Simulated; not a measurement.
## Run report: Ge, single-point calculation

Ge (P6₃/mmc, 4 atoms in the cell), computed with DFT, PBEsol, plane waves, PAW, no spin polarisation.

The structure derives from a Materials Project entry. Some settings of this run were made unusual or wrong on purpose.

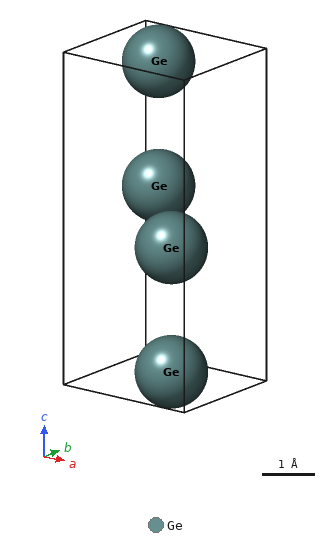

Fig. 1: The structure as given in the input (spheres-only view of the cell of the calculation, seen slightly off an axis).

**Input**
```yaml
crystal:
  lattice:
    - [3.9421549548, 0.0, 0.0]
    - [-1.9710774774, 3.4140063365, 0.0]
    - [0.0, 0.0, 6.5127089356]
  atoms:
    - { symbol: Ge, position: [0.6666666667, 0.3333333333, 0.0631602486] }
    - { symbol: Ge, position: [0.3333333333, 0.6666666667, 0.5631602486] }
    - { symbol: Ge, position: [0.6666666667, 0.3333333333, 0.4368397514] }
    - { symbol: Ge, position: [0.3333333333, 0.6666666667, 0.9368397514] }
basis:
  ecutwfc: 420
kpoints:
  mp_grid: { grid: [12, 12, 8] }
hamiltonian:
  xc: pbesol
scf:
  occupations: { method: fixed }
  max_iter: 50
output:
  forces: true
  eigenvalues: true
  stress: true
```

Machine: 1 thread of AMD EPYC (Zen 3), 32 GiB of memory available, shared host.

Run as:
```bash
dft run input.yaml --threads 1 --pin off --max-ram 3072MiB --backend cpu --events-out ev --progress --plain --runs-dir out
```

**What the program printed**
```
Engine: dft, x86_64-unknown-linux-gnu
Pseudopotentials: kind: paw
Pseudopotential: Ge, paw, valence charge 14, recommended cutoff 420 eV (normal), Ge.paw
Functional definition: PBEsol
  exchange = pbesol_x
  correlation = pbesol_c
Crystal: 4 atoms, lattice volume = 87.652 Å³
Basis set: ecut = 420 eV, 1761 PW (Γ), exchange–correlation on 54×54×90 points (8 copies of the dense FFT grid, shifted against one another)
Bands: 34, of which v1, the nominal top of the filled ones, is band 28 counted from 1 (27 counted from 0)
Symmetry: 24 space group operations
Space group: P63/mmc (ITA 194), of the structure as read, at distance tolerance 4.4e-5 Å
k-points: 95 of 1152
Non-local potential: Ge, projectors of the file, l = 0: 2, l = 1: 2, l = 2: 3, l = 3: 1
PAW form: soft (Blöchl's): semilocal exchange-correlation on the pseudo side does not see the compensation charge
PAW frozen core: Ge, regenerated for the run's functional, and the local potential with it (the file was generated under x = pbe(κ = 0.804, μ = 0.2195149727645171), c = pbe(β = 0.06672455060314922))
PAW one-centre angular grid: Ge, 590 points (default); XC on 64 Gauss nodes
Initial density: superposition of atomic densities (neutral atoms: chi_scale 0, normalization atom), corrected by the library's trained network
Initial wavefunctions: pseudopotential atomic-orbital guess
Functional: x = pbesol(κ = 0.804, μ = 0.12345679012345678), c = pbesol(β = 0.046)
SCF iter   1: F=—  HF=-17013.894314 eV  |F-HF|=—  |Δ(HF+E_count)|=         —  Δρ=2.09e-3  dr2=3.93e-3  ethr=1.77e-3  ⟨swp⟩=5.0  Hψ=10731  notcnv=0  defer=329
preconditioner: auto → Resta (q_TF=auto, 2.532 Å⁻¹)  ε∞=2.7  [insulator: Δε(μ)=0.000 eV  Ē_g=22.639 eV  n_scr=22 (ndim 8)  ℏωp=29.7 eV  f_vac=0.065  ε∞_Penn≈2.7]
SCF iter   2: F=—  HF=-17013.890849 eV  |F-HF|=—  |Δ(HF+E_count)|=   3.47e-3  Δρ=1.28e-3  dr2=1.37e-3  ethr=7.02e-6  ⟨swp⟩=3.0  Hψ=6844  notcnv=0  defer=377
SCF iter   3: F=—  HF=-17013.890885 eV  |F-HF|=—  |Δ(HF+E_count)|=   3.64e-5  Δρ=4.73e-4  dr2=9.55e-5  ethr=2.45e-6  ⟨swp⟩=2.0  Hψ=5947  notcnv=0  defer=377
SCF iter   4: F=—  HF=-17013.890838 eV  |F-HF|=—  |Δ(HF+E_count)|=   4.70e-5  Δρ=2.75e-4  dr2=4.38e-5  ethr=1.71e-7  ⟨swp⟩=2.0  Hψ=5944  notcnv=0  defer=377
SCF iter   5: F=—  HF=-17013.890785 eV  |F-HF|=—  |Δ(HF+E_count)|=   5.31e-5  Δρ=8.29e-5  dr2=5.40e-6  ethr=7.82e-8  ⟨swp⟩=2.0  Hψ=5755  notcnv=0  defer=164
SCF iter   6: F=—  HF=-17013.890726 eV  |F-HF|=—  |Δ(HF+E_count)|=   5.91e-5  Δρ=1.10e-5  dr2=1.82e-7  ethr=9.64e-9  ⟨swp⟩=2.0  Hψ=5755  notcnv=0  defer=143
SCF iter   7: F=-17013.890726 eV  HF=-17013.890726 eV  |F-HF|=4.85e-9  |Δ(HF+E_count)|=   7.99e-8  Δρ=1.85e-6  dr2=5.38e-9  ethr=1.79e-10  ⟨swp⟩=9.8  Hψ=14173  notcnv=0
WARN: a fill by count may have filled part of one level: at k-index 0 the highest filled band, 9.075896 eV, and the lowest empty band, 9.075896 eV, stand 8.882e-14 eV apart, within the solve's uncertainty, 3.162e-4 eV. If they are one level, whatever splits it, however little, can move the result. A smearing (`scf.occupations.method` with a `width`) well over the split that the run's distortions make, where the deck can take one, can fill the level evenly. On an open shell (a free atom, a radical) an even fill, a smearing's or one that the run's symmetry operations hold, can lie tenths of an eV above a state that splits the level, and an energy difference taken against it is then off by as much. To look for that state on an open shell, re-run with `crystal.symmetry.detect: false`, without `crystal.symmetry.time_reversal: true` (on a non-collinear deck from a starting moment too), where the deck allows it, and compare the energies; that run can end on one of several states, or fail to converge. If the gap is true, a tighter SCF threshold (`scf.convergence.dr2_threshold`, or `saddle.dr2_threshold`, `phonons.dr2_threshold` by `fd` or `hamiltonian.hubbard.lr.dr2_threshold` where that key governs the SCF) lowers that uncertainty; where it stays it is the eigensolver's: a larger `scf.n_extra_bands` or, on support functions, `scf.eigensolver.kind: davidson` lowers it. See `scf.occupations.method`, Limitations, in the input reference
SCF 1 converged in 7 iterations: F = -17013.890726 eV  dr2 = 5.38e-9
  greatest PAW one-centre occupation: 0.998 electrons in one spin orbital (limit 2), on the Ge atom at site 3 (counted from 0), in its partial waves of l = 2
```

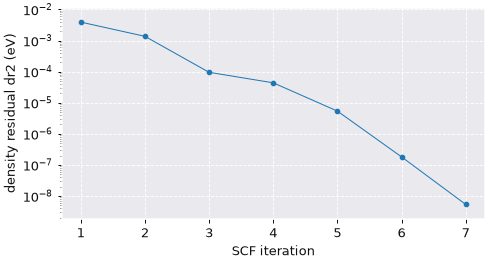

Fig. 2: Convergence of the self-consistent field: density residual dr2 against the SCF iteration. The residual falls at every step.

```
SCF converged after 7 iterations
Free energy (F): -17013.890726 eV
Harris-Foulkes:  -17013.890726 eV  (|F-HF|=4.85e-9)
Internal energy: -17013.890726 eV  (E = F + TS)
E sigma→0 (E₀):  -17013.890726 eV
Fermi energy:    9.075896 eV
--- Per-component energies (eV) ---
  E_band       = -583.901045
  E_kinetic    = 448.436929
  E_local      = -9808.701989  (includes V_loc(G=0)·N_el)
  E_nonlocal   = 1682.008336
  E_hartree    = 4304.898140
  E_xc         = -300.952071
  E_vxc        = -260.368964  (∫ρ·V_xc dr)
  E_paw        = -7917.482556  (= ΣΔE_a)
  E_vpaw       = -1255.075390  (= ΣTr[D̂ρ^β])
  E_aug_tail   = 0.001229  (compensation charges beyond the density's cutoff)
  E_ewald      = -5425.770489
  E_core_change = 3.671745  (= ΣΔE_core)
  E_smearing   = -0.000000  (= −TS)
  E_closure    = -0.000000  (closes the sum)
  Σ components = -17013.890726   (vs F -17013.890726, Δ=0.00e0)
--- Forces (eV/Å), atoms counted from 1 ---
  atom   1  Ge    -0.00000000    -0.00000000    -0.02060872
  atom   2  Ge    -0.00000000     0.00000000    -0.02060872
  atom   3  Ge     0.00000000    -0.00000000     0.02060872
  atom   4  Ge     0.00000000     0.00000000     0.02060872
  max |Σ_I F_I| component: 2.78e-17 eV/Å
--- Stress (GPa, compression-positive) ---
        2.950563       0.000000       0.000000
       -0.000000       2.950563       0.000000
        0.000000       0.000000       3.003369
  P = ⅓ Tr σ = 2.9682 GPa (29.682 kbar)
--- Band table (eV; the first three rows and the last of 95) ---
  k-point 0: bands = ["-16.0243", "-16.0243", "-15.9824", "-15.9810", "-15.9810", "-15.9697", "-15.9542", "-15.9542", "-15.8952", "-15.8952", "-15.7564", "-15.7564", "-15.7420", "-15.7261", "-15.7211", "-15.7211", "-15.6985", "-15.6985", "-15.6666", "-15.6666", "-4.1819", "-2.0311", "1.0828", "7.3895", "7.3895", "8.7460", "8.9152", "9.0759", "9.0759", "9.2629", "11.1678", "11.1678", "11.7042", "13.5488"]
  k-point 1: bands = ["-16.0231", "-16.0231", "-15.9841", "-15.9841", "-15.9817", "-15.9700", "-15.9509", "-15.9509", "-15.8975", "-15.8975", "-15.7547", "-15.7547", "-15.7417", "-15.7269", "-15.7223", "-15.7223", "-15.6971", "-15.6971", "-15.6677", "-15.6677", "-4.1329", "-2.2015", "1.3525", "7.4329", "7.4329", "7.7092", "8.9641", "8.9641", "8.9670", "10.1270", "11.2769", "11.2769", "11.7018", "13.4294"]
  k-point 2: bands = ["-16.0196", "-16.0196", "-15.9910", "-15.9910", "-15.9798", "-15.9707", "-15.9432", "-15.9432", "-15.9038", "-15.9038", "-15.7501", "-15.7501", "-15.7405", "-15.7292", "-15.7257", "-15.7257", "-15.6933", "-15.6933", "-15.6709", "-15.6709", "-3.9870", "-2.5884", "2.0357", "6.4420", "7.5614", "7.5614", "8.6923", "8.6923", "9.1215", "10.4318", "11.5501", "11.5501", "12.2768", "13.1234"]
  k-point 94: bands = ["-16.0406", "-16.0406", "-16.0162", "-16.0162", "-15.9437", "-15.9437", "-15.8716", "-15.8716", "-15.8443", "-15.8443", "-15.8257", "-15.8257", "-15.7857", "-15.7857", "-15.7521", "-15.7521", "-15.6707", "-15.6707", "-15.6421", "-15.6421", "-0.9285", "-0.9285", "0.6105", "0.6105", "4.4069", "4.4069", "6.8066", "6.8066", "10.1770", "10.1770", "12.9555", "12.9555", "14.8500", "14.8500"]
```

**Outcome**

```tsv
quantity	value
outcome	converged
space group (tolerance 0.01 Å)	P6₃/mmc (194)
electrons treated	56
free energy	−17013.8907 eV
Fermi energy	9.076 eV
gap on the k-point mesh	none (metallic)
pressure	2.97 GPa
largest force (length of the vector)	0.021 eV/Å
wall time	12 s
peak memory	0.51 GiB
```

This input holds a deliberate fault: fixed occupations whatever the gap (`scf.occupations`). It hardly changed the energy here: the run converged to that of the sound run within 1 meV per atom. Results are sensitive to the k-point mesh. Notes on the run: filled and empty bands overlap.
